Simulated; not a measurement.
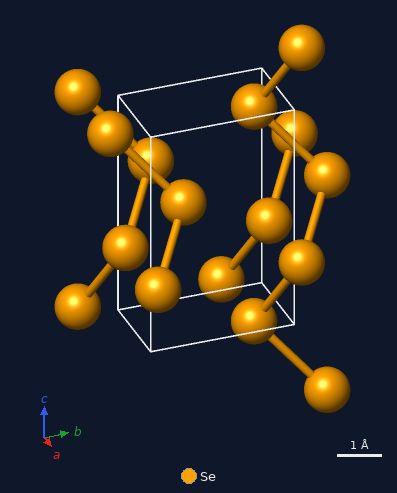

Ball-and-stick drawing of the structure, looking slightly off an axis. The edges of the conventional unit cell are marked. Outside the box, the atoms bonded to those within are drawn.

Se, space group P3_121 (No. 152), a = 4.293 Å, b = 4.293 Å, c = 5.041 Å, α = 90.00°, β = 90.00°, γ = 120.00°. The model was built from a structure listed in the Materials Project. Earlier steps of the study may have refined or changed the cell and positions. It was run through an electronic-structure code as a DFT input.

This one geometry was computed with an electronic-structure code (DFT, plane waves, PAW) at six levels of theory: PBE, PBE0, r2SCAN0, LDA, r2SCAN and dielectric-dependent PBE0 (fraction 1/eps_inf of PBE).

Q: Which level gives the highest pressure at this volume, and what does that say about its equilibrium volume?

A: Highest: PBE (2.3 GPa), which points to the largest equilibrium volume. Lowest, with the smallest volume: LDA (-1.9 GPa). Levels within 0.5 GPa of each other can't be told apart.

Q: How does the band gap change with the level of theory?

A: LDA: a gap of 0.73 eV, indirect; PBE: a gap of 0.83 eV, indirect; r2SCAN: a gap of 1.06 eV, indirect; dielectric-dependent PBE0 (fraction 1/eps_inf of PBE): a gap of 1.23 eV, indirect; PBE0: a gap of 2.19 eV, indirect; r2SCAN0: a gap of 2.34 eV, indirect.

Q: Collect the results in a table.

A:
| level | cutoff (eV) | k-mesh of the run's cell | gap (eV) | pressure (GPa) |
| --- | --- | --- | --- | --- |
| PBE | 420 | 12×12×6 | 0.83 | 2.3 |
| PBE0 | 420 | 6×6×4 | 2.19 | 0.1 |
| r2SCAN0 | 500 | 6×6×4 | 2.34 | -0.7 |
| LDA | 420 | 12×12×6 | 0.73 | -1.9 |
| r2SCAN | 500 | 12×12×6 | 1.06 | 0.8 |
| dielectric-dependent PBE0 (fraction 1/eps_inf of PBE) | 420 | 6×6×4 | 1.23 | 1.5 |

Gaps are taken on the k-mesh, the band path or extra points of each run.

Cost: 6 timed runs behind this (inputs of 3 atoms) took 5 s to 2 min of wall time each (median 38 s), on 4 threads of Arm Neoverse V2. Of these: LDA single point, 5 s; PBE band structure, 6.5 s; r2SCAN single point, 11 s; PBE0 single point, 64 s; r2SCAN0 single point, 99 s. Launch command: `dft run input.yaml --threads 4 --pin off --max-ram 7372MiB --backend cpu --events-out ev --progress --plain --runs-dir out`. This isn't a like-for-like benchmark. The hosts were shared, and the program was a development build.
